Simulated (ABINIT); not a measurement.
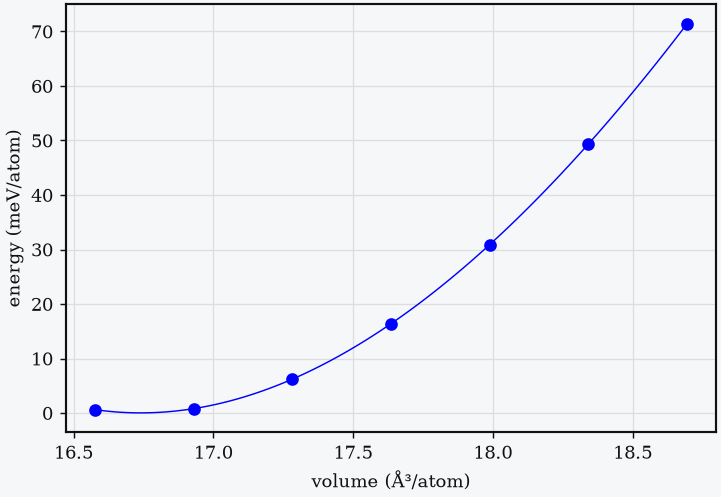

The plot gives the computed energy against volume.

How it was computed, with ABINIT 10.8.3: plane-wave DFT, no spin polarisation; energies at scaled volumes of the given cell, shape and fractions fixed, counted from the fit's minimum, third-order Birch-Murnaghan fit. Level: PBEsol.

For which of these solids was it computed?
A. W, Im-3m (No. 229)
B. CsPbCl₃, Pm-3m (No. 221)
C. Ti, P6_3/mmc (No. 194)
D. Ru, P6_3/mmc (No. 194)

Answer. C, Ti: energy from 0.59 meV/atom to 71.39 meV/atom, V0 16.74 Å³/atom, B0 118 GPa. The others give: Ru, energy from 0.15 meV/atom to 76.20 meV/atom, V0 13.35 Å³/atom, B0 347 GPa; CsPbCl₃, energy from 0.13 meV/atom to 13.81 meV/atom, V0 35.46 Å³/atom, B0 24.9 GPa; W, energy from 1.19 meV/atom to 67.04 meV/atom, V0 15.71 Å³/atom, B0 317 GPa.

For CsPbCl₃, limits of the calculation: pressures at fixed basis lie under the slope of the energies; spin-orbit coupling left out, heavy elements.

For Ru, limits of the calculation: pressures at fixed basis lie under the slope of the energies; the atomic fractions, and in a volume scan the shape, are frozen while scaling, which makes layered, chain and framework solids too stiff.

For Ti, limits of the calculation: pressures at fixed basis lie under the slope of the energies; the atomic fractions, and in a volume scan the shape, are frozen while scaling, which makes layered, chain and framework solids too stiff.

For W, limits of the calculation: pressures at fixed basis lie under the slope of the energies.

Timing: 4 timed runs behind this (PBEsol equation of state) needed 1.9 to 25 min of wall time each, on 1 to 4 threads or MPI ranks of various AMD EPYC, Arm Neoverse and Intel Xeon processors. Launch command of the longest: `abinit run.abi > log 2>&1`. The hosts were shared with other jobs, which can slow a run.
